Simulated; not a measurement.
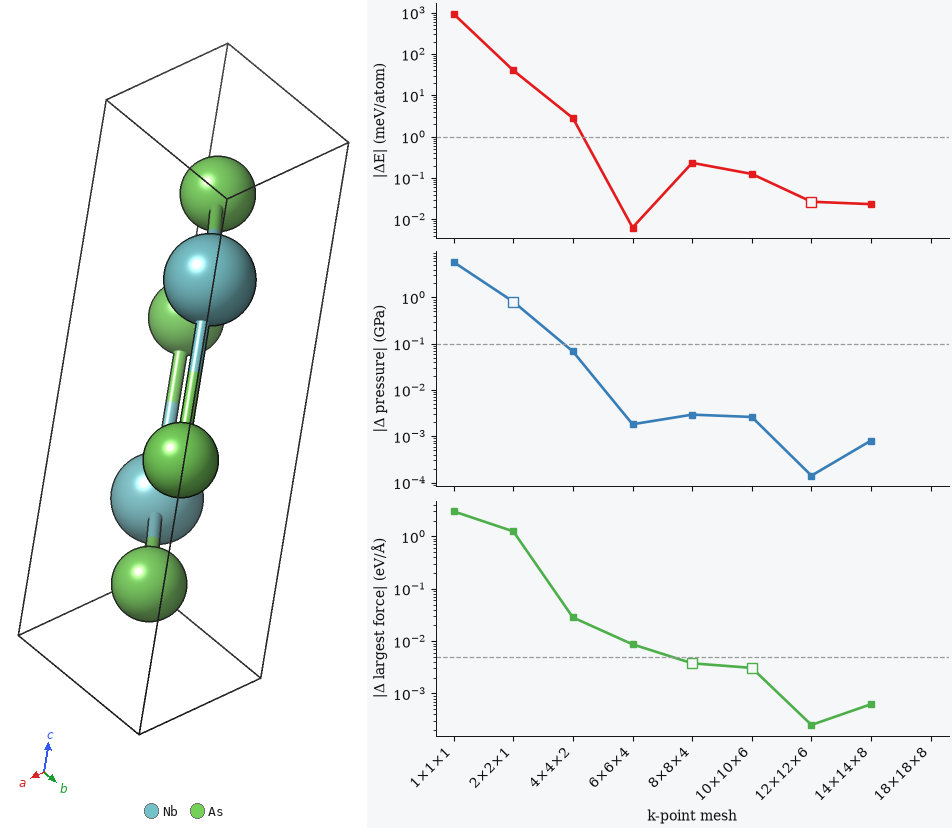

Beside the plot: the structure.

Scan of the k-point mesh.
NbAs$_{2}$ (C2/m, 6 atoms in the cell); DFT PBE, scalar-relativistic, plane waves, PAW; cutoff 420 eV, Gaussian smearing of 0.1 eV.
ΔE is the free energy less its value at the densest setting, 18×18×8.
Dashed lines or grey bands mark the tolerance: 1 meV/atom, 0.1 GPa and 0.005 eV/Å.
On logarithmic panels, open markers lie below the reference value and filled ones above.
The atoms sit off their equilibrium sites.

Q: From which setting is the free energy converged to 1 meV/atom?

A: The free energy is within 1 meV/atom of the densest setting's value from 6×6×4 on. It is off by 930 meV/atom at 1×1×1, 40 meV/atom at 2×2×1 and 2.8 meV/atom at 4×4×2. The system is metallic at this level.

Q: How does the pressure behave (tolerance 0.1 GPa)?

A: The pressure is within 0.1 GPa of the densest setting's value from 4×4×2 on. It is off by 5.8 GPa at 1×1×1 and 0.81 GPa at 2×2×1.

Q: How does the largest force behave (tolerance 0.005 eV/Å)?

A: The largest force is within 0.005 eV/Å of the densest setting's value from 8×8×4 on. It is off by 3 eV/Å at 1×1×1, 0.028 eV/Å at 4×4×2 and 0.0087 eV/Å at 6×6×4.

Time and hardware: 9 timed runs behind this (PBE single point; inputs of 6 atoms) took 2 s to 3.2 min of wall time each (median 24 s), on one thread of AMD EPYC 9R45 (Zen 5) or Intel Xeon at 2.7 GHz. Launch command: `dft run input.yaml --threads 1 --pin off --max-ram 2560MiB --backend cpu --events-out ev --progress --plain --runs-dir out`. The hosts were shared with other jobs. The program was a development build.
